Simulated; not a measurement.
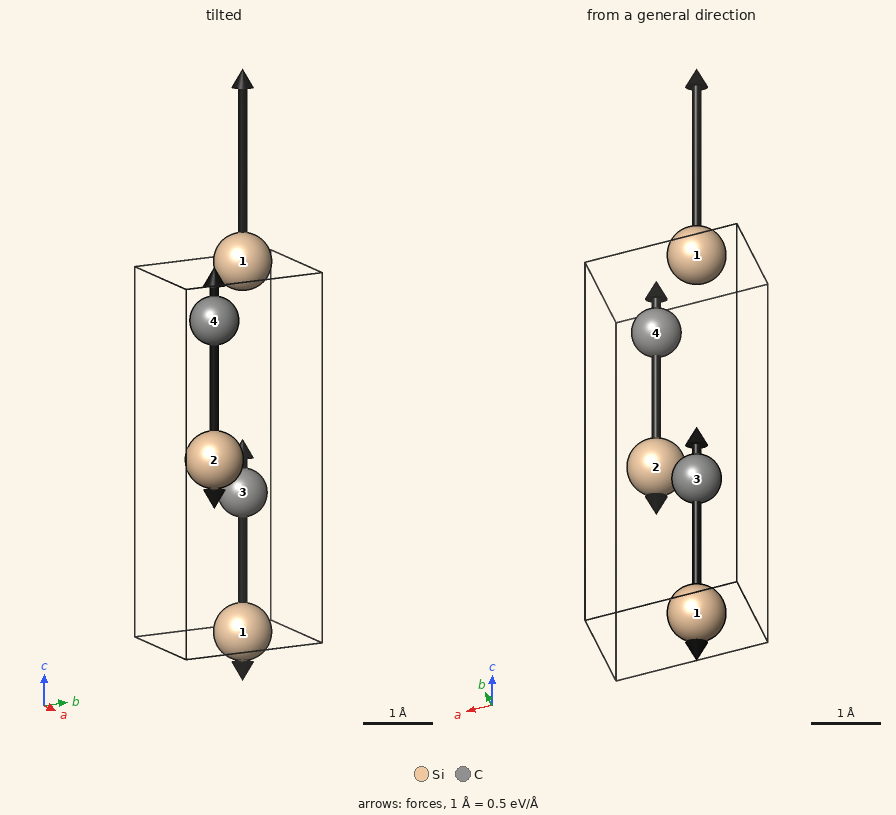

Spheres-only drawing of the structure, looking slightly off an axis and from a general direction. The lines enclose the simulation cell; boundary atoms appear with their images. The arrows are the computed forces on the atoms.

System: SiC. Level of theory and settings: DFT PBE, scalar-relativistic, plane waves, PAW, a 420 eV plane-wave basis, k-grid 12×12×6, Gaussian smearing of 0.05 eV, no spin polarisation.

> Is the structure at rest?

No. The atoms still feel forces of up to about 1.2 eV/Å, far above a usual threshold of 0.01 to 0.03 eV/Å.

> Which atom is furthest from force balance?

Si1, Si2, C3 and C4, about 1.2 eV/Å.

> What is the mean force per element?

Mean magnitudes: about Si 1.2 eV/Å, C 1.2 eV/Å.

Provenance: a structure as deposited in the Crystallography Open Database. The cell was then strained or its atoms displaced on purpose. The program was used for an electronic-structure calculation on it.

Time and hardware: the PBE single point behind this (4 atoms in its input) took 0.96 s of wall time on 2 threads of Intel Xeon 6975P-C (Granite Rapids), with a peak memory of 0.37 GiB. The host was shared with other jobs. The program was a development build.
